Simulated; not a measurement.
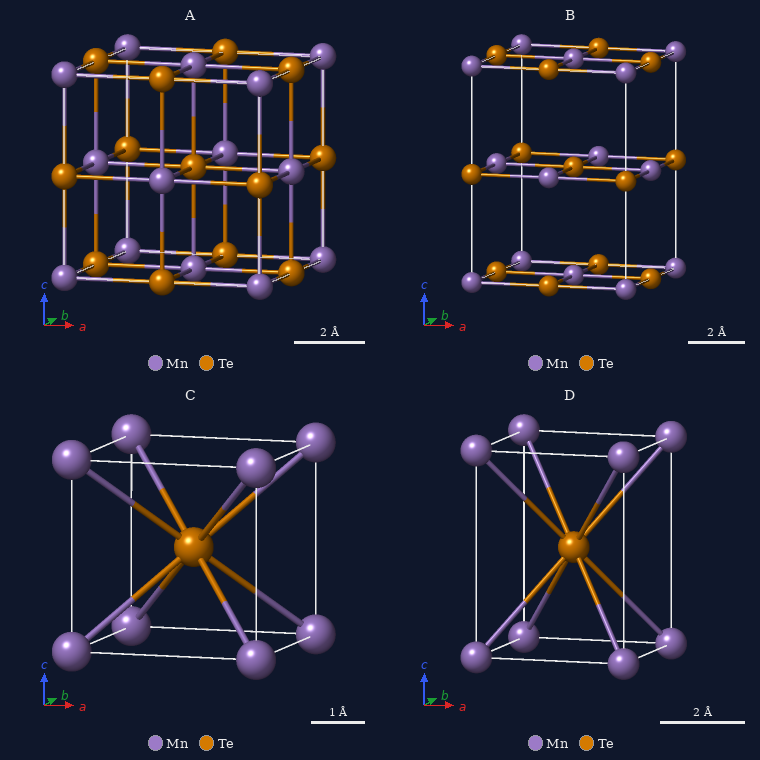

Several cells are shown, one to a panel.

> One panel shows the following structure. Which?

```
CELL_PARAMETERS angstrom
5.88035 0.00000 0.00000
0.00000 5.88035 0.00000
0.00000 0.00000 5.88035
ATOMIC_POSITIONS crystal
Mn 0.00000 0.00000 0.00000
Mn 0.00000 0.50000 0.50000
Mn 0.50000 0.00000 0.50000
Mn 0.50000 0.50000 0.00000
Te 0.00000 0.00000 0.50000
Te 0.00000 0.50000 0.00000
Te 0.50000 0.00000 0.00000
Te 0.50000 0.50000 0.50000
```

Panel A. It is face-centred cubic, space group Fm-3m (No. 225). Its structure type: rock salt (NaCl type). Cell content 4 Mn, 4 Te; Z = 4. Each Mn has six Te in an octahedral arrangement at 2.94 Å. About every Te there are six Mn in an octahedral arrangement at 2.94 Å.

It goes back to a structure listed in the Materials Project. Earlier steps of the study may have refined or changed the cell and positions. It went into a calculation with the program. The other options were made up for the question.

Time and hardware: the PBE single point behind this (2 atoms in its input) took 5.3 s on one thread (processor not recorded). The command was `dft run input.yaml --threads 1 --pin off --max-ram 1331MiB --backend cpu --events-out ev --progress --plain --runs-dir out`. The program was a development build.
